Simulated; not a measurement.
## Electronic structure of CaFe$_{2}$P$_{2}$ in real space

The calculation's input:

```
crystal:
  lattice:
    - [-1.8980016121, 1.8980016121, 4.9819804201]
    - [1.8980016121, -1.8980016121, 4.9819804201]
    - [1.8980016121, 1.8980016121, -4.9819804201]
  atoms:
    - { symbol: Ca, position: [0.0, 0.0, 0.0] }
    - { symbol: Fe, position: [0.75, 0.25, 0.5] }
    - { symbol: Fe, position: [0.25, 0.75, 0.5] }
    - { symbol: P, position: [0.3568121562, 0.3568121562, 0.0] }
    - { symbol: P, position: [0.6431878438, 0.6431878438, 0.0] }
kpoints:
  mp_grid: { grid: [10, 10, 10] }
  band_path:
    path:
      - [0.0, 0.0, 0.0]
      - [0.0, 0.0, 0.5]
      - [0.25, 0.25, 0.25]
      - [0.0, 0.5, 0.0]
      - [0.5, 0.5, -0.5]
      - [0.2862851673, 0.7137148327, -0.2862851673]
      - [-0.2862851673, 0.2862851673, 0.2862851673]
      - [-0.0725703346, 0.0725703346, 0.5]
      - [0.5, 0.5, -0.0725703346]
      - [0.3717711004, 0.6282288996, -0.3717711004]
    npoints: 1
hamiltonian:
  xc: r2scan
scf:
  occupations: { method: fermi_dirac, width: 0.02 }
  n_extra_bands: 5
output:
  forces: true
  stress: true
  eigenvalues: true
  write_density: true
  write_potential: true
  elf: true
  volumetric_format: npy
```

Run with:

```sh
dft run input.yaml --threads 4 --pin off --max-ram 9216MiB --backend cpu --events-out ev --progress --plain --runs-dir out
```

Below, planes, directions and counts refer to the conventional cell (a = 3.80 Å, b = 3.80 Å, c = 9.96 Å, α = 90.00°, β = 90.00°, γ = 90.00°).

Space group I4/mmm; started from the measured structure prototype, which need not be the ambient phase; computed without spin polarisation.

These are results of an electronic-structure code, DFT, r2SCAN, plane waves, PAW, not measurements.

The density is the valence pseudo-density of a PAW calculation; it isn't the true density close to the nuclei.

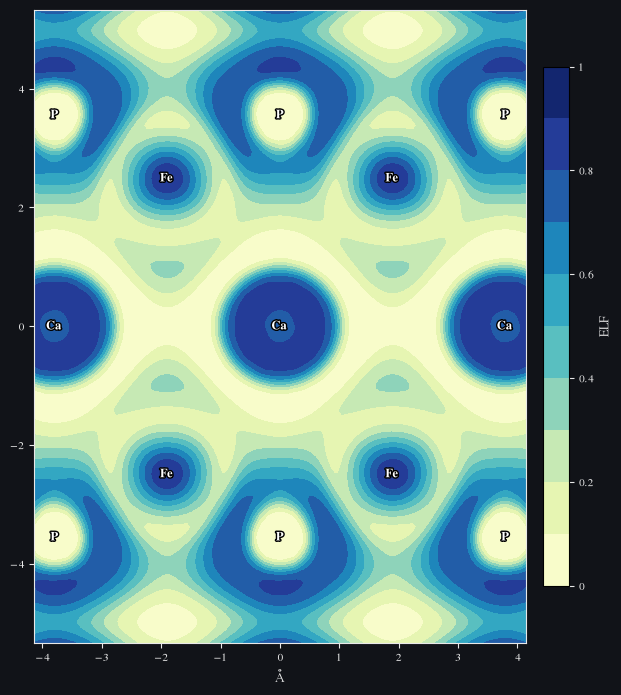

Figure 1. ELF on the (010) plane of the conventional cell.

Read the bonding off the picture.

Answer. Atoms in the plane: Ca, Fe and P.
Fe–P (2.18 Å): the ELF peaks at about 0.75 in the valence shell of P, 0.8 Å from its nucleus, and is about 0.45 at the midpoint.
Ca–Fe (3.13 Å): the ELF is about 0.15 at the midpoint; no localised pair shows between them.
The features right at Ca and Fe lie inside the PAW spheres, where the map follows smoothed inner orbitals and isn't to be read closely.

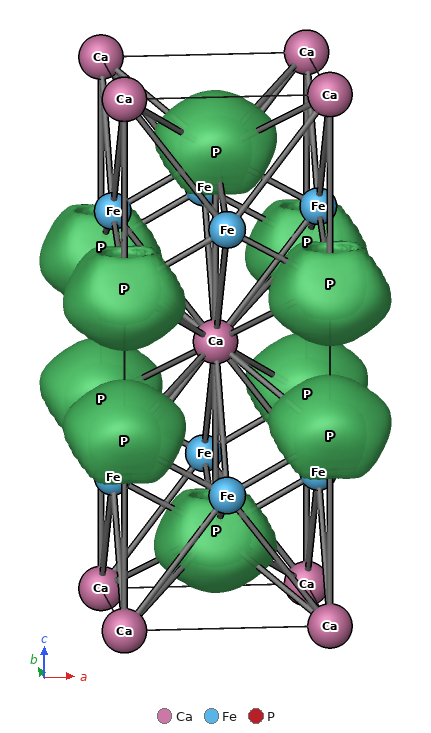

Figure 2. Isosurface of the electron localisation function at 0.7 (green), seen at an oblique angle. Only the valence region is drawn (cores and ρ < 0.01 e/Å³ removed). Sticks mark near contacts.

What do the ELF domains correspond to?

Answer. The ELF exceeds this value in four regions wrapped around P (the valence shell of each), counted in one cell of 10 atoms. Any copies at cell faces, edges or corners count once. Profiles from the grid: Ca–P (3.04 Å): the ELF peaks at about 0.80 in the valence shell of P, 0.9 Å from its nucleus, and is about 0.20 at the midpoint.

Timing: the r2SCAN single point behind this (5 atoms in its input) needed 4.9 s on 4 threads of AMD EPYC 9R45 (Zen 5), with a peak memory of 1 GiB. The host was shared, and the program was a development build.
